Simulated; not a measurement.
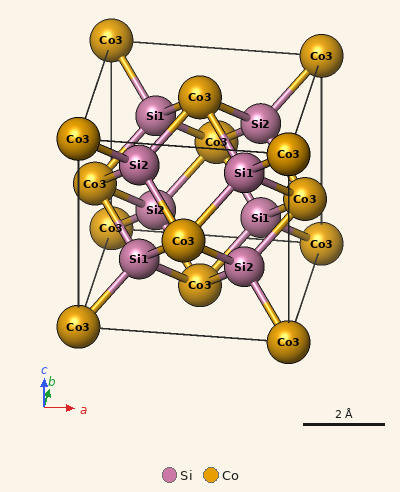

Fig. 1: The input geometry (ball-and-stick view of the cell 4 times as large as that of the calculation, set on its symmetry axes, seen at an oblique angle; atoms are numbered from 1 in the order of the input). An atom can appear more than once, as a periodic image. Near neighbours in the periodic cell (some may lie outside the picture): Si has 4 Co at 2.30 Å; Co has 8 Si at 2.30 Å.

Run report: CoSi2, geometry relaxation

CoSi2 (Fm-3m, 3 atoms in the cell), computed with DFT PBEsol, scalar-relativistic, plane waves, PAW, no spin polarisation.

The structure was made by swapping elements on the sites of another compound; it need not be a known phase. It belongs to a series of runs on one base structure; here: Ni -> Co on all its sites, cell and atoms relaxed. Figures and captions count atoms from 1; the log counts them from 0 in places.

**What the program printed**
```
Engine: dft, aarch64-unknown-linux-gnu
Pseudopotentials: kind: paw
Pseudopotential: Si, paw, valence charge 4, recommended cutoff 420 eV (normal), Si.paw
Pseudopotential: Co, paw, valence charge 17, recommended cutoff 420 eV (normal), Co.paw
Functional definition: PBEsol
  exchange = pbesol_x
  correlation = pbesol_c
Crystal: 3 atoms, lattice volume = 37.405 Å³
Basis set: ecut = 420 eV, 725 PW (Γ), exchange–correlation on 54×54×54 points (8 copies of the dense FFT grid, shifted against one another)
Bands: 17, of which v1, the nominal top of the filled ones, is band 13 counted from 1 (12 counted from 0)
Symmetry: 48 space group operations
Space group: Fm-3m (ITA 225), of the structure as read, at distance tolerance 3.3e-5 Å
k-points: 104 of 2744
Non-local potential: Si, projectors of the file, l = 0: 2, l = 1: 2, l = 2: 2
Non-local potential: Co, projectors of the file, l = 0: 3, l = 1: 2, l = 2: 3, l = 3: 1
PAW form: soft (Blöchl's): semilocal exchange-correlation on the pseudo side does not see the compensation charge
PAW frozen core: Si, regenerated for the run's functional, and the local potential with it (the file was generated under x = pbe(κ = 0.804, μ = 0.2195149727645171), c = pbe(β = 0.06672455060314922))
PAW frozen core: Co, regenerated for the run's functional, and the local potential with it (the file was generated under x = pbe(κ = 0.804, μ = 0.2195149727645171), c = pbe(β = 0.06672455060314922))
PAW one-centre angular grid: Si, 110 points (default); XC on 64 Gauss nodes
PAW one-centre angular grid: Co, 590 points (default); XC on 64 Gauss nodes
Initial density: superposition of atomic densities (neutral atoms: chi_scale 0, normalization atom), corrected by the library's trained network
Initial wavefunctions: pseudopotential atomic-orbital guess
Functional: x = pbesol(κ = 0.804, μ = 0.12345679012345678), c = pbesol(β = 0.046)
SCF iter   1: F=—  HF=-6337.731927 eV  |F-HF|=—  |Δ(HF+E_count)|=         —  Δρ=1.86e-2  dr2=9.09e-2  ethr=1.77e-3  ⟨swp⟩=5.1  Hψ=9095  notcnv=0
preconditioner: auto → Kerker (q_TF=auto, 2.551 Å⁻¹)  [metal: Δε(μ)=0.038 eV  Ē_g=8.332 eV  σ=0.100 eV  W_gap=0.21  n_scr=14 (ndim 8)  ℏωp=25.0 eV  f_vac=0.002  D(μ)=1.00/eV (n_scr^D=8)]
SCF iter   2: F=—  HF=-6337.723953 eV  |F-HF|=—  |Δ(HF+E_count)|=   7.97e-3  Δρ=6.05e-3  dr2=1.30e-2  ethr=3.64e-4  ⟨swp⟩=2.0  Hψ=2910  notcnv=0  defer=20
SCF iter   3: F=—  HF=-6337.722932 eV  |F-HF|=—  |Δ(HF+E_count)|=   1.02e-3  Δρ=1.20e-3  dr2=1.02e-3  ethr=5.20e-5  ⟨swp⟩=1.1  Hψ=1744  notcnv=0  defer=20
SCF iter   4: F=—  HF=-6337.722959 eV  |F-HF|=—  |Δ(HF+E_count)|=   2.74e-5  Δρ=4.82e-4  dr2=1.11e-4  ethr=4.07e-6  ⟨swp⟩=2.8  Hψ=2713  notcnv=0  defer=20
SCF iter   5: F=—  HF=-6337.722965 eV  |F-HF|=—  |Δ(HF+E_count)|=   6.30e-6  Δρ=9.97e-5  dr2=4.56e-6  ethr=4.43e-7  ⟨swp⟩=2.3  Hψ=2358  notcnv=0  defer=20
SCF iter   6: F=—  HF=-6337.722961 eV  |F-HF|=—  |Δ(HF+E_count)|=   4.34e-6  Δρ=7.67e-5  dr2=1.05e-6  ethr=1.83e-8  ⟨swp⟩=2.0  Hψ=3012  notcnv=0  defer=20
SCF iter   7: F=—  HF=-6337.722961 eV  |F-HF|=—  |Δ(HF+E_count)|=   1.18e-7  Δρ=2.20e-5  dr2=1.34e-7  ethr=4.21e-9  ⟨swp⟩=2.6  Hψ=2769  notcnv=0  defer=20
SCF iter   8: F=-6337.722961 eV  HF=-6337.722961 eV  |F-HF|=4.52e-9  |Δ(HF+E_count)|=   1.07e-8  Δρ=4.78e-6  dr2=6.30e-9  ethr=4.00e-10  ⟨swp⟩=4.9  Hψ=5908  notcnv=0
SCF 1 converged in 8 iterations: F = -6337.722961 eV  dr2 = 6.30e-9
  greatest PAW one-centre occupation: 1.000 electrons in one spin orbital (limit 2), on the Co atom at site 2 (counted from 0), in its partial waves of l = 1
relax step   1: F+E_penalty+E_count = -6337.72296101 eV  Δ(F+E_penalty+E_count) = +0.000e0 eV  max|allowed force component| = 7.710e-18 eV/Å  Δτ_max = 0.0000 Å  P = +0.388 GPa  Ω = 37.405 Å³  (8 SCF iters, dr2 threshold 1.00e-7 eV, accepted)
Crystal: 3 atoms, lattice volume = 37.448 Å³
Initial density: handed on by an earlier stage of this run
Initial wavefunctions: those handed on with the density
iter 1 solved again at ethr=1.25e-8 eV; its pass at ethr=3.10e-3 eV (dr2=3.11e-6 eV) is discarded
SCF iter   1: F=—  HF=-6337.723013 eV  |F-HF|=—  |Δ(HF+E_count)|=         —  Δρ=1.03e-4  dr2=3.42e-6  ethr=1.25e-8  ⟨swp⟩=2.0  Hψ=9907  notcnv=0
preconditioner: auto → Kerker (q_TF=auto, 2.551 Å⁻¹)  [metal: Δε(μ)=0.094 eV  Ē_g=8.344 eV  σ=0.100 eV  W_gap=0.42  n_scr=14 (ndim 8)  ℏωp=25.0 eV  f_vac=0.000  D(μ)=1.02/eV (n_scr^D=8)]
SCF iter   2: F=—  HF=-6337.723013 eV  |F-HF|=—  |Δ(HF+E_count)|=   3.89e-7  Δρ=5.55e-5  dr2=1.58e-6  ethr=1.25e-8  ⟨swp⟩=1.0  Hψ=1768  notcnv=0
SCF iter   3: F=—  HF=-6337.723012 eV  |F-HF|=—  |Δ(HF+E_count)|=   3.43e-7  Δρ=2.52e-5  dr2=4.34e-7  ethr=6.30e-9  ⟨swp⟩=1.0  Hψ=1768  notcnv=0
iter 4 did not close the SCF: its close was put off for the readings that it lacked (scf_convergence_deferred on its scf_iter line)
SCF iter   4: F=-6337.723012 eV  HF=-6337.723012 eV  |F-HF|=6.18e-9  |Δ(HF+E_count)|=   8.26e-8  Δρ=5.89e-6  dr2=1.60e-8  ethr=1.74e-9  ⟨swp⟩=2.2  Hψ=2649  notcnv=0
iter 5 did not close the SCF: its close was put off for the readings that it lacked (scf_convergence_deferred on its scf_iter line)
SCF iter   5: F=-6337.723012 eV  HF=-6337.723012 eV  |F-HF|=4.85e-9  |Δ(HF+E_count)|=   5.61e-9  Δρ=5.99e-6  dr2=1.10e-8  ethr=6.39e-11  ⟨swp⟩=2.8  Hψ=3025  notcnv=0
SCF iter   6: F=-6337.723012 eV  HF=-6337.723012 eV  |F-HF|=5.26e-10  |Δ(HF+E_count)|=  1.51e-10  Δρ=2.47e-6  dr2=1.51e-9  ethr=4.38e-11  ⟨swp⟩=2.0  Hψ=4680  notcnv=0
SCF 2 converged in 6 iterations: F = -6337.723012 eV  dr2 = 1.51e-9
relax step   2: F+E_penalty+E_count = -6337.72301239 eV  Δ(F+E_penalty+E_count) = -5.137e-5 eV  max|allowed force component| = 1.018e-16 eV/Å  Δτ_max = 0.0000 Å  P = +0.163 GPa  Ω = 37.448 Å³  energy of the carried Pulay correction = -2.230e-5 eV  (6 SCF iters, dr2 threshold 3.00e-7 eV, accepted)
Crystal: 3 atoms, lattice volume = 37.479 Å³
iter 1 solved again at ethr=6.67e-9 eV; its pass at ethr=3.10e-3 eV (dr2=1.67e-6 eV) is discarded
SCF iter   1: F=—  HF=-6337.723012 eV  |F-HF|=—  |Δ(HF+E_count)|=         —  Δρ=7.44e-5  dr2=1.81e-6  ethr=6.67e-9  ⟨swp⟩=2.0  Hψ=9902  notcnv=0
preconditioner: auto → Kerker (q_TF=auto, 2.550 Å⁻¹)  [metal: Δε(μ)=0.094 eV  Ē_g=8.338 eV  σ=0.100 eV  W_gap=0.42  n_scr=14 (ndim 8)  ℏωp=25.0 eV  f_vac=0.000  D(μ)=1.02/eV (n_scr^D=8)]
SCF iter   2: F=—  HF=-6337.723012 eV  |F-HF|=—  |Δ(HF+E_count)|=   9.24e-9  Δρ=4.05e-5  dr2=8.59e-7  ethr=6.67e-9  ⟨swp⟩=1.0  Hψ=1768  notcnv=0
SCF iter   3: F=—  HF=-6337.723012 eV  |F-HF|=—  |Δ(HF+E_count)|=   1.85e-7  Δρ=1.83e-5  dr2=2.32e-7  ethr=3.43e-9  ⟨swp⟩=1.0  Hψ=1768  notcnv=0
iter 4 did not close the SCF: its close was put off for the readings that it lacked (scf_convergence_deferred on its scf_iter line)
SCF iter   4: F=-6337.723012 eV  HF=-6337.723012 eV  |F-HF|=2.11e-9  |Δ(HF+E_count)|=   4.36e-8  Δρ=4.15e-6  dr2=7.78e-9  ethr=9.29e-10  ⟨swp⟩=2.2  Hψ=2649  notcnv=0
iter 5 did not close the SCF: its close was put off for the readings that it lacked (scf_convergence_deferred on its scf_iter line)
SCF iter   5: F=-6337.723012 eV  HF=-6337.723012 eV  |F-HF|=2.95e-9  |Δ(HF+E_count)|=   3.21e-9  Δρ=4.43e-6  dr2=6.03e-9  ethr=3.11e-11  ⟨swp⟩=2.0  Hψ=3044  notcnv=0
SCF iter   6: F=-6337.723012 eV  HF=-6337.723012 eV  |F-HF|=2.68e-10  |Δ(HF+E_count)|=  5.37e-11  Δρ=1.57e-6  dr2=6.40e-10  ethr=2.41e-11  ⟨swp⟩=2.0  Hψ=4806  notcnv=0
SCF 3 converged in 6 iterations: F = -6337.723012 eV  dr2 = 6.40e-10
relax step   3: F+E_penalty+E_count = -6337.72301206 eV  Δ(F+E_penalty+E_count) = +3.276e-7 eV  max|allowed force component| = 8.635e-17 eV/Å  Δτ_max = 0.0000 Å  P = +0.001 GPa  Ω = 37.479 Å³  energy of the carried Pulay correction = -3.842e-5 eV  (6 SCF iters, dr2 threshold 6.63e-8 eV, accepted)
Initial wavefunctions: pseudopotential atomic-orbital guess (no wavefunctions were taken with the density)
iter 1 solved again at ethr=7.72e-7 eV; its pass at ethr=3.10e-3 eV (dr2=1.93e-4 eV) is discarded
SCF iter   1: F=—  HF=-6337.722970 eV  |F-HF|=—  |Δ(HF+E_count)|=         —  Δρ=3.78e-4  dr2=1.10e-6  ethr=7.72e-7  ⟨swp⟩=3.0  Hψ=13447  notcnv=0
SCF iter   2: F=—  HF=-6337.723037 eV  |F-HF|=—  |Δ(HF+E_count)|=   6.68e-5  Δρ=1.92e-4  dr2=2.90e-7  ethr=4.40e-9  ⟨swp⟩=2.0  Hψ=2289  notcnv=0
SCF iter   3: F=—  HF=-6337.723059 eV  |F-HF|=—  |Δ(HF+E_count)|=   2.21e-5  Δρ=3.27e-6  dr2=1.59e-9  ethr=1.16e-9  ⟨swp⟩=2.0  Hψ=1993  notcnv=0
SCF iter   4: F=—  HF=-6337.723059 eV  |F-HF|=—  |Δ(HF+E_count)|=  7.75e-10  Δρ=5.93e-7  dr2=1.29e-10  ethr=6.35e-12  ⟨swp⟩=2.1  Hψ=2526  notcnv=0
iter 5 did not close the SCF: its close was put off for the readings that it lacked (scf_convergence_deferred on its scf_iter line)
SCF iter   5: F=-6337.723059 eV  HF=-6337.723059 eV  |F-HF|=0.00e0  |Δ(HF+E_count)|=  5.55e-11  Δρ=3.01e-7  dr2=3.53e-11  ethr=1.00e-12  ⟨swp⟩=2.0  Hψ=3046  notcnv=0
SCF iter   6: F=-6337.723059 eV  HF=-6337.723059 eV  |F-HF|=9.09e-13  |Δ(HF+E_count)|=  1.18e-11  Δρ=1.13e-7  dr2=4.17e-12  ethr=1.00e-12  ⟨swp⟩=3.0  Hψ=5800  notcnv=0
SCF 4 converged in 6 iterations: F = -6337.723059 eV  dr2 = 4.17e-12
relax step   4: F+E_penalty+E_count = -6337.72305918 eV  Δ(F+E_penalty+E_count) = -4.713e-5 eV  max|allowed force component| = 1.234e-16 eV/Å  Δτ_max = 0.0000 Å  P = +0.002 GPa  Ω = 37.479 Å³  stress off target by 2.31e-3 GPa  SCF on the basis re-selected at this cell (its energy is not comparable with the rows above)  (6 SCF iters)
```

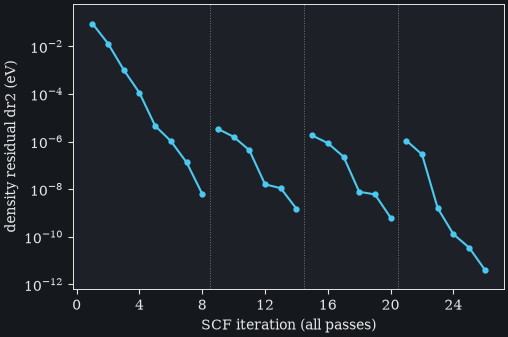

Fig. 2: Convergence of the self-consistent field: density residual dr2 against the SCF iteration. The dotted lines part the SCF passes of the relaxation: geometry steps, rejected trials and re-solves on a re-selected basis. The passes take 8, 6, 6 and 6 iterations.

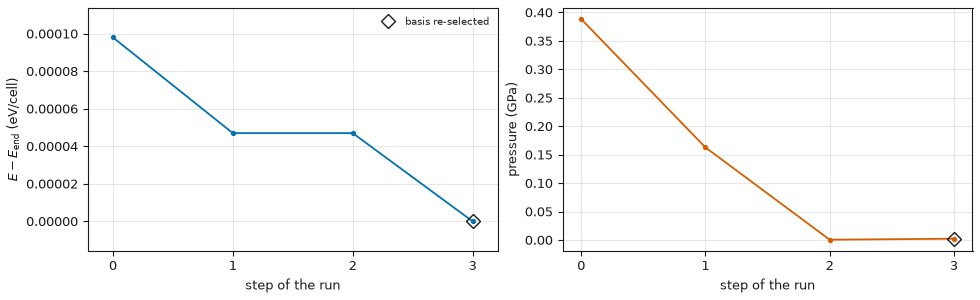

Fig. 3: Progress of the relaxation, step by step (the first geometry is step 0 here and step 1 in the log). The energy falls by 0.1 meV per cell of the calculation in 2 geometry steps. All forces vanish by symmetry, so only the cell relaxes. The pressure goes from 0.39 to 0.00 GPa. No atom moves by more than 0.005 Å relative to the cell. Cell: a = b = c 5.309 → 5.312 Å (+0.1 %). Volume +0.2 %. The space group stays Fm-3m (No. 225). A last SCF at the same geometry on a re-selected plane-wave basis shifts the energy by next to nothing (0.0 meV per cell of the calculation).

```
basis re-selected at this cell: Δ(F+E_penalty+E_count) = -4.713e-5 eV, ΔP = +0.002 GPa vs the last step (what re-selecting the basis moved, of the pressure what is left beyond the Pulay correction that the steps carried, after the strain that the cell walked since its last selection, with what the two solves' SCF thresholds leave and, on support functions, any second-order correction that the steps lacked; it is no measure of the basis error at this ecutwfc). This SCF's stress stands 2.31e-3 GPa from its target on what of the cell is left free (relax.cell.stress_tol is 1.00e-1 GPa) and its largest allowed force component is 1.23e-16 eV/Å (relax.f_tol is 1.00e-2 eV/Å): within both
SCF converged after 6 iterations
Free energy (F): -6337.723059 eV
Harris-Foulkes:  -6337.723059 eV  (|F-HF|=9.09e-13)
Internal energy: -6337.717946 eV  (E = F + TS)
E sigma→0 (E₀):  -6337.720503 eV
Entropy (-TS):   -0.005113 eV (-1.704 meV/atom)
Fermi energy:    13.196903 eV
--- Per-component energies (eV) ---
  E_band       = -276.923970
  E_kinetic    = 549.744050
  E_local      = -4069.474698  (includes V_loc(G=0)·N_el)
  E_nonlocal   = 503.772015
  E_hartree    = 1770.291259
  E_xc         = -272.862270
  E_vxc        = -305.929838  (∫ρ·V_xc dr)
  E_paw        = -2481.872528  (= ΣΔE_a)
  E_vpaw       = -495.618222  (= ΣTr[D̂ρ^β])
  E_aug_tail   = 0.000074  (compensation charges beyond the density's cutoff)
  E_ewald      = -2337.567389
  E_core_change = 0.251541  (= ΣΔE_core)
  E_smearing   = -0.005113  (= −TS)
  E_closure    = -0.000000  (closes the sum)
  Σ components = -6337.723059   (vs F -6337.723059, Δ=0.00e0)
--- Forces (eV/Å), atoms counted from 1 ---
  atom   1  Si    -0.00000000     0.00000000     0.00000000
  atom   2  Si     0.00000000    -0.00000000    -0.00000000
  atom   3  Co     0.00000000    -0.00000000    -0.00000000
  max |Σ_I F_I| component: 3.70e-17 eV/Å
--- Stress (GPa, compression-positive) ---
        0.002311       0.000000      -0.000000
       -0.000000       0.002311      -0.000000
        0.000000      -0.000000       0.002311
  P = ⅓ Tr σ = 0.0023 GPa (0.023 kbar)
--- Band table (eV; the first three rows and the last of 104) ---
  k-point 0: bands = ["-81.3095", "-44.7695", "-44.7695", "-44.7695", "-0.1419", "8.9801", "8.9801", "8.9801", "11.1934", "11.1934", "14.2012", "16.5949", "16.5949", "16.5949", "16.7276", "16.7276", "16.7276"]
  k-point 1: bands = ["-81.3095", "-44.7696", "-44.7695", "-44.7695", "-0.0627", "8.7932", "9.0085", "9.0085", "11.1686", "11.1686", "14.2483", "15.3964", "16.0042", "16.0042", "17.3530", "17.3530", "18.0071"]
  k-point 2: bands = ["-81.3095", "-44.7700", "-44.7695", "-44.7695", "0.1737", "8.2773", "9.0883", "9.0883", "11.1089", "11.1089", "13.6987", "15.0544", "15.3713", "15.3713", "17.7187", "17.7187", "18.4247"]
  k-point 103: bands = ["-81.3094", "-44.7716", "-44.7712", "-44.7705", "4.7561", "5.2672", "6.6964", "7.3672", "10.6429", "10.9201", "11.1445", "11.6682", "12.4553", "16.3715", "17.5942", "18.4693", "20.4409"]
--- Relaxed structure (3 steps of the walk, 3 accepted, 1 SCFs on fresh bases) ---
  F+E_penalty+E_count = -6337.72305918 eV   max|allowed force component| = 1.234e-16 eV/Å   (the final SCF, on the basis selected at the relaxed cell)
  cell:  # Å, volume = 37.4786 Å³
    - [6.687675793175463e-35, 2.6561401854297806, 2.6561401854297806]
    - [2.6561401854297806, -1.146458707401508e-34, 2.6561401854297806]
    - [2.6561401854297806, 2.6561401854297806, -2.2292252643918207e-35]
  atoms:
    - { symbol: Si, position: [0.25, 0.25, 0.25] }
    - { symbol: Si, position: [0.7500000000000001, 0.7500000000000001, 0.7500000000000001] }
    - { symbol: Co, position: [4.1726172517644315e-35, -1.716284077140841e-35, -3.1711891113409684e-35] }
```

**Trajectory as extended XYZ (Å, eV, eV/Å), 4 frames, from step=1 to step=4**
```
3
Lattice="0.0000 2.6544 2.6544 2.6544 0.0000 2.6544 2.6544 2.6544 0.0000" Properties=species:S:1:pos:R:3:forces:R:3 step=1 energy=-6337.72296 pressure_GPa=0.39
Si    1.3272    1.3272    1.3272    0.0000   0.0000   0.0000
Si    3.9816    3.9816    3.9816    0.0000   0.0000   0.0000
Co    0.0000    0.0000    0.0000    0.0000   0.0000   0.0000
3
Lattice="0.0000 2.6554 2.6554 2.6554 0.0000 2.6554 2.6554 2.6554 0.0000" Properties=species:S:1:pos:R:3:forces:R:3 step=2 energy=-6337.72301 pressure_GPa=0.16
Si    1.3277    1.3277    1.3277    0.0000   0.0000   0.0000
Si    3.9831    3.9831    3.9831    0.0000   0.0000   0.0000
Co    0.0000    0.0000    0.0000    0.0000   0.0000   0.0000
3
Lattice="0.0000 2.6561 2.6561 2.6561 0.0000 2.6561 2.6561 2.6561 0.0000" Properties=species:S:1:pos:R:3:forces:R:3 step=3 energy=-6337.72301 pressure_GPa=0.00
Si    1.3281    1.3281    1.3281    0.0000   0.0000   0.0000
Si    3.9842    3.9842    3.9842    0.0000   0.0000   0.0000
Co    0.0000    0.0000    0.0000    0.0000   0.0000   0.0000
3
Lattice="0.0000 2.6561 2.6561 2.6561 0.0000 2.6561 2.6561 2.6561 0.0000" Properties=species:S:1:pos:R:3:forces:R:3 step=4 energy=-6337.72306 pressure_GPa=0.00
Si    1.3281    1.3281    1.3281    0.0000   0.0000   0.0000
Si    3.9842    3.9842    3.9842    0.0000   0.0000   0.0000
Co    0.0000    0.0000    0.0000    0.0000   0.0000   0.0000
```

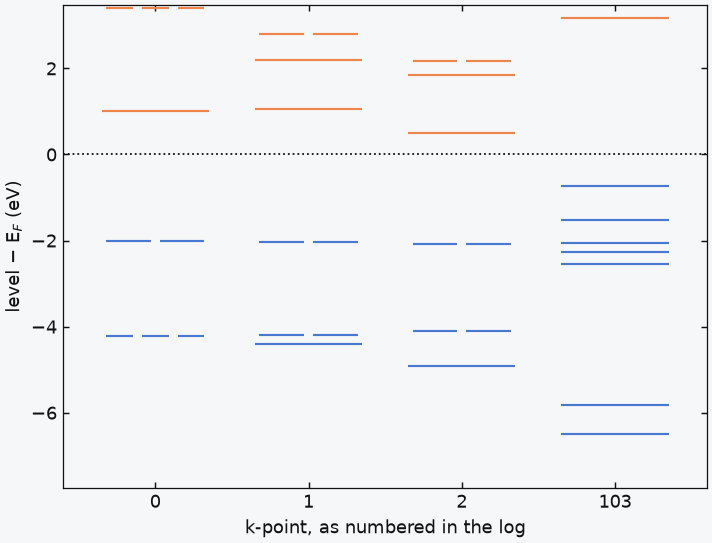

Fig. 4: Kohn–Sham levels near the Fermi level (dotted) at the few k-points that the log prints; levels within 0.02 eV of each other stand side by side. The system is metallic on the full mesh.

The run was set up as follows.

**The input**
```yaml
crystal:
  lattice:
    - [0.0, 2.6543937117, 2.6543937117]
    - [2.6543937117, 0.0, 2.6543937117]
    - [2.6543937117, 2.6543937117, 0.0]
  atoms:
    - { symbol: Si, position: [0.25, 0.25, 0.25] }
    - { symbol: Si, position: [0.75, 0.75, 0.75] }
    - { symbol: Co, position: [0.0, 0.0, 0.0] }
basis:
  ecutwfc: 420
kpoints:
  mp_grid: { grid: [14, 14, 14] }
hamiltonian:
  xc: pbesol
scf:
  occupations: { method: gaussian, width: 0.1 }
output:
  forces: true
  stress: true
  eigenvalues: true
relax:
  adjacent_minimum: "off"
  f_tol: 0.01
  max_steps: 60
  cell: { stress_tol: 0.1 }
```

Launch command:
```bash
dft run input.yaml --threads 1 --pin off --max-ram 2560MiB --backend cpu --events-out ev --progress --plain --runs-dir out
```

**Key numbers**

- outcome: converged
- space group (tolerance 0.01 Å): Fm-3m (225)
- electrons treated: 25
- free energy: −6337.7231 eV
- Fermi energy: 13.197 eV
- gap on the k-point mesh: none (metallic)
- pressure: 0.00 GPa
- final volume: 37.48 Å³
- largest force (length of the vector) at the end: under 0.001 eV/Å
- final cell: a = 3.756 Å, b = 3.756 Å, c = 3.756 Å, α = 60.00°, β = 60.00°, γ = 60.00°
- hardware: 1 thread of Arm Neoverse V1, 24 GiB of memory available, shared host
- wall time: 18 s
- peak memory: 0.36 GiB

**Notes**

The run has no spin polarisation, so a magnetic state may lie lower.
